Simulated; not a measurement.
System: H$_{4}$C.

```cif
data_structure
_symmetry_space_group_name_H-M 'P 1'
_symmetry_Int_Tables_number 1
_cell_length_a 4.4989
_cell_length_b 4.4989
_cell_length_c 4.4989
_cell_angle_alpha 90.000
_cell_angle_beta 90.000
_cell_angle_gamma 90.000
_cell_volume 91.06
loop_
_atom_site_label
_atom_site_type_symbol
_atom_site_fract_x
_atom_site_fract_y
_atom_site_fract_z
_atom_site_occupancy
H1 H 0.36024 0.36024 0.63976 1
H2 H 0.86024 0.86024 0.13976 1
H3 H 0.63976 0.36024 0.36024 1
H4 H 0.13976 0.86024 0.86024 1
H5 H 0.36024 0.63976 0.36024 1
H6 H 0.86024 0.13976 0.86024 1
H7 H 0.13976 0.13976 0.13976 1
H8 H 0.63976 0.63976 0.63976 1
C1 C 0.00000 0.00000 0.00000 1
C2 C 0.50000 0.50000 0.50000 1
```

Space group I-43m; a cell that goes back to a database of computed crystals (as listed there, or changed since), not necessarily the ambient phase; started from the database structure prototype, which need not be the ambient phase.

Level of theory: DFT, r2SCAN+rVV10, plane waves, PAW.

Question: What will maps of the valence pseudo-density show?

Answer: C–H (1.09 Å): ρ at the midpoint is about 1.9 e/Å³.

Question: Does the calculation give a band gap?

Answer: It is gapped, with a Kohn–Sham gap of 8.4 eV on the k-point mesh (the band edges may lie off the mesh, which would make the gap smaller).

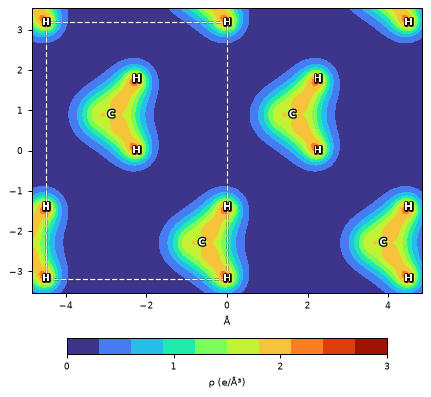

Computed valence pseudo-density on the (101̄) plane of the conventional cell. 

Core electrons are frozen (PAW), and the valence fields are smoothed inside the atomic spheres.

The r2SCAN+rVV10 relaxation behind this (5 atoms in its input) took 19 s (wall time) on 2 threads of Arm Neoverse V2, with a peak memory of 0.5 GiB. Launch command: `dft run input.yaml --threads 2 --pin off --max-ram 2211MiB --backend cpu --events-out ev --progress --plain --runs-dir out`. The host was shared with other jobs. The program was a development build.
